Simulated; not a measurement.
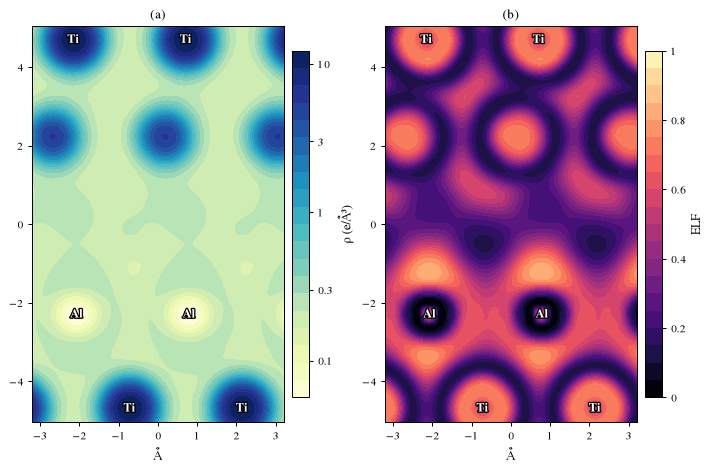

Figure 1: Ti$_{3}$Al. (a) valence pseudo-density; (b) electron localisation function on the (011) plane of the conventional cell.

Space group Pm; a point of a scan over the structure, not its minimum; a cell that goes back to a database of computed crystals (as listed there, or changed since), not necessarily the ambient phase; computed without spin polarisation; PAW files of the earlier set (soft_1).

These are results of DFT LDA, scalar-relativistic, plane waves, PAW, not measurements.

The density is the valence pseudo-density of a PAW calculation; it isn't the true density close to the nuclei.

```
Ti Al
1.0
     2.86094    0.00000    0.00000
     0.00000    0.00000   -9.05134
    -1.43047    2.47765    0.00000
Ti Al
3 1
Direct
  0.44834 0.00000 0.17350
  0.40897 0.24848 0.72204
  0.40897 0.75152 0.72204
  0.78562 0.50000 0.42042
```

**What do the fields say about this system?**

- The section cuts through Ti and Al sites.
- Atoms just off the plane (Ti, 0.5 Å away) can leave unmarked features too.
- Ti–Al (2.75 Å): ρ is about 0.23 e/Å³ halfway; the ELF is about 0.40 at the midpoint.
- Al–Al (2.86 Å): ρ at the midpoint is about 0.2 e/Å³; the ELF peaks at about 0.60 between the atoms.
- Ti–Al (2.83 Å): the density is about 0.21 e/Å³ at the midpoint; the ELF is about 0.40 at the midpoint.
- Ti–Ti (2.86 Å): the density is about 0.2 e/Å³ at the midpoint; the ELF is about 0.25 at the midpoint; no localised pair shows between them.
- Between the atoms the lowest density in this plane is 0.16 e/Å³.
- The features right at Ti lie inside the PAW spheres, where the map follows smoothed inner orbitals and isn't to be read closely.

**Does the calculation give a band gap?**

It is metallic or semimetallic at this level of theory: no gap opens.

Run time: the LDA single point behind this (4 atoms in its input) took 1.8 min of wall time on 2 threads of Arm Neoverse N1, with a peak memory of 0.91 GiB. The command was `dft run input.yaml --threads 2 --pin off --max-ram 4096MiB --backend cpu --events-out ev --progress --plain --runs-dir out`. The host was shared, so the time is rough. The program was a development build.
